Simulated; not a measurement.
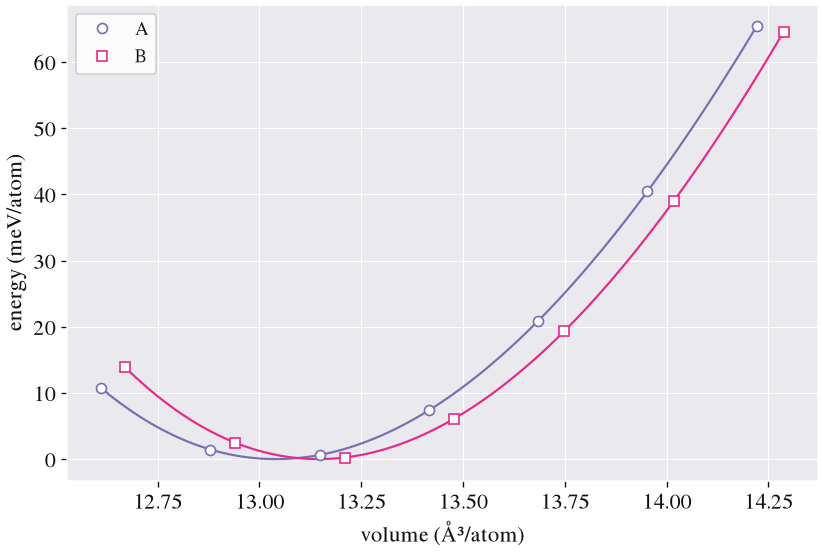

The figure compares two calculations of the energy against volume, each curve from its own zero. The first is for Si₂Mo, space group I4/mmm (No. 139).

The cell holds 3 atoms.

Method: plane-wave DFT, no spin polarisation; energies at scaled volumes of the given cell, shape and fractions fixed, counted from the fit's minimum, third-order Birch-Murnaghan fit. Level: LDA.

| setting | value |
| --- | --- |
| k mesh | 12×12×12 |
| occupations | Fermi–Dirac |
| smearing width | 0.05 eV |
| potentials | built-in PAW |
| wave cutoff | 420 eV |
| density cutoff | 1680 eV |

In the second, Mo is replaced by W on all its sites, which gives Si₂W in the same structure.

> Which of A and B is the second calculation, and what did the change do?

B. The equilibrium volume rises from 13.04 to 13.14 Å³/atom (+0.8 %) and the bulk modulus rises from 229 to 242 GPa (+5.7 %).

For both, limits of the calculation: the atomic fractions, and in a volume scan the shape, are frozen while scaling, which makes layered, chain and framework solids too stiff.

V0 and the bulk modulus come from third-order Birch–Murnaghan fits.

Cost: of two timed runs behind this (LDA equation of state; inputs of 3 atoms), the shorter took 21 s of wall time and the longer 22 s, on 2 threads of Arm Neoverse V1 or Arm Neoverse V2. The hosts were shared with other jobs. The program was a development build.
